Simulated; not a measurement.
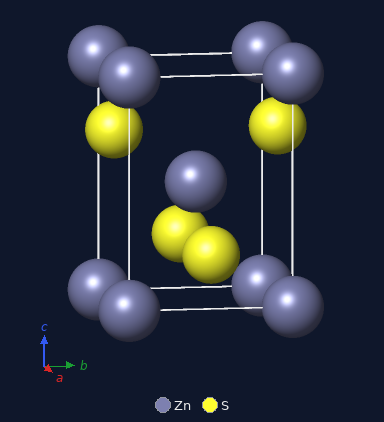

Spheres-only representation of a periodic structure, projected slightly off an axis. The conventional unit cell is outlined; an atom on or near a face, edge or corner is repeated at each equivalent position.

ZnS, space group Imm2 (No. 44), a = 3.82 Å, b = 3.82 Å, c = 5.41 Å, α = 90.00°, β = 90.00°, γ = 90.00°.

Method used: DFT LDA, scalar-relativistic, plane waves, PAW. It ran with an energy cutoff of 420 eV, k-points about 0.20 Å⁻¹ apart, Gaussian smearing of 0.02 eV, no spin polarisation.

### What does the calculation say: metal or gapped?

A semiconductor at this level, with a gap of 1.78 eV on the k-mesh (the true edges may lie between mesh points, so the gap can be somewhat smaller).

### What pressure does the calculation give for this cell?

The computed pressure is -4.4 GPa (stretched: it would shrink).

The starting point was a structure as deposited in the Crystallography Open Database. The cell was then strained or its atoms displaced on purpose. It was the input of a calculation with the program.

At this level of theory the cell isn't at rest (stretched, at -4 GPa), so its distances can differ from those at equilibrium, the more so the softer the solid.

Timing: the LDA single point behind this (2 atoms in its input) took 8.3 s (wall time) on one thread of Intel Xeon at 2.7 GHz, with a peak memory of 0.41 GiB. Command: `dft run input.yaml --threads 1 --pin off --max-ram 2560MiB --backend cpu --events-out ev --progress --plain --runs-dir out`. The host was shared with other jobs. The program was a development build.
